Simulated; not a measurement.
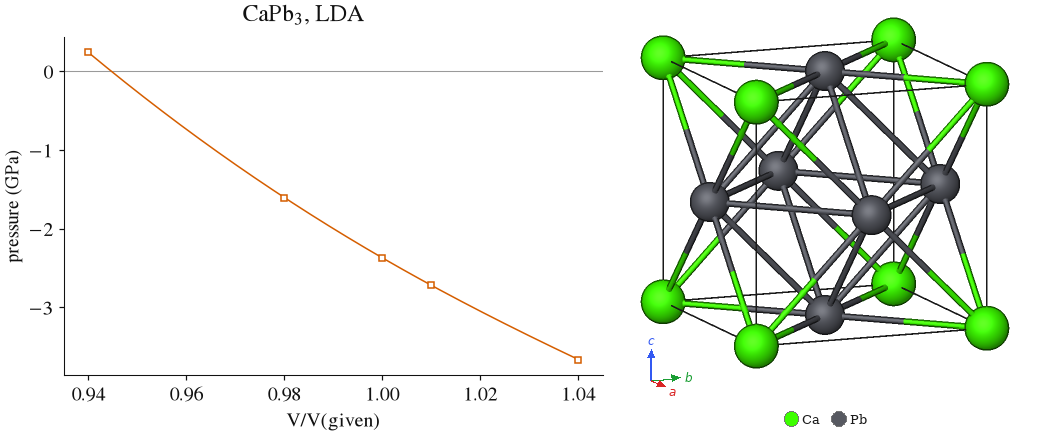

Plotted: pressure against V/V(given) for CaPb₃, space group Pm-3m (No. 221). The conventional cell is drawn beside the plot.

Structure:
```
Ca Pb
1.0
     4.89100    0.00000    0.00000
     0.00000    4.89100    0.00000
     0.00000    0.00000    4.89100
Ca Pb
1 3
Cartesian
  0.0000 0.0000 0.0000
  0.0000 2.4455 2.4455
  2.4455 0.0000 2.4455
  2.4455 2.4455 0.0000
```

Method: periodic Kohn-Sham DFT of a crystal at fixed atoms, scaled to the stated factor times the given cell; pressure positive in compression. Level: LDA, no spin-orbit coupling.

```
       setting            value
        method  frozen-core PAW
    relativity           scalar
        k mesh            7×7×7
   occupations      Fermi–Dirac
smearing width          0.03 eV
   wave cutoff           420 eV
       PAW set           soft_2
```

V(given) is 29.25 Å³/atom.

### How does the pressure vary with V/V(given)?

It falls from 0.239 GPa at V/V(given) 0.94 to −3.665 GPa at 1.04, and changes sign near 0.95.

### What does the calculation give for the volume at zero pressure from a fit of the pressures?

27.6 Å³/atom.

### What does the calculation give for the bulk modulus from that fit?

47 GPa.

Caveats: PAW files made with PBE; field gradient without spin-orbit coupling on heavy atoms; no gap: field gradients move with the k mesh; no spin-orbit coupling on heavy atoms.

Time and hardware: 5 timed runs behind this (inputs of 4 atoms) took 4.7 to 21 s of wall time each (median 5.2 s), on one thread of Intel Xeon Platinum 8488C (Sapphire Rapids). Launch command: `dft run input.yaml --threads 1 --pin off --max-ram 4096MiB --backend cpu --events-out ev --progress --plain --runs-dir out`. The hosts were shared with other jobs. The program was a development build.
